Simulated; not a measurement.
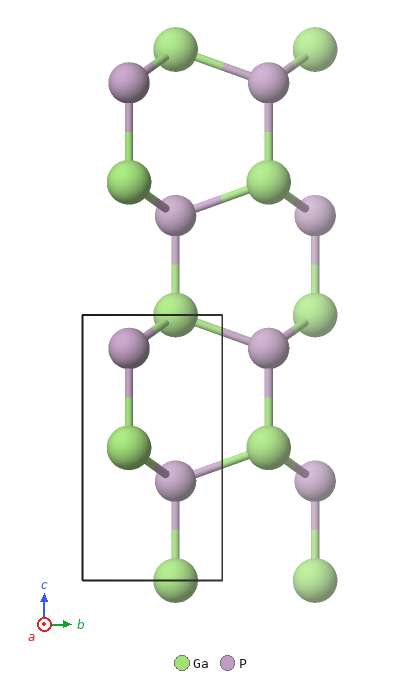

The picture looks along a close-packed row of the hexagonal mesh; c points upwards. Every atom sits on one of the three columns of the mesh; call them A, B, C in the order in which they first turn up. The sequence starts with the first layer at or above the cell's origin.

GaP. Coordinates: the end point of a relaxation with the program, DFT PBE, scalar-relativistic, plane waves, PAW.

> Give the sequence of layers in one repeat, with element and column.

Ga(A) – P(A) – Ga(B) – P(B) (four layers in 6.39 Å).

> How are the P layers alone stacked?

P layers alone: AB, the hexagonal close-packed type.

> Which positions between or in the P layers do the other atoms fill?

Ga: two tetrahedral sites, counted in one hexagonal cell.

> What short polytype symbol fits?

Polytype symbol 2H, the symbol of a tetrahedral polytype (number of double layers in the repeat and lattice).

Heights of the layers:

```
layer  atoms (column)  height (Å)  to next (Å)
    1           Ga(A)        0.00         2.39
    2            P(A)        2.39         0.80
    3           Ga(B)        3.20         2.39
    4            P(B)        5.59         0.81
```

Timing: a run of the PBE cell relaxation behind this (4 atoms in its input) took 29 s (wall time) on one thread of Arm Neoverse V2. The command was `dft run input.yaml --threads 1 --pin off --max-ram 2560MiB --backend cpu --events-out ev --progress --plain --runs-dir out`. The host was shared, so the time is rough. The program was a development build.
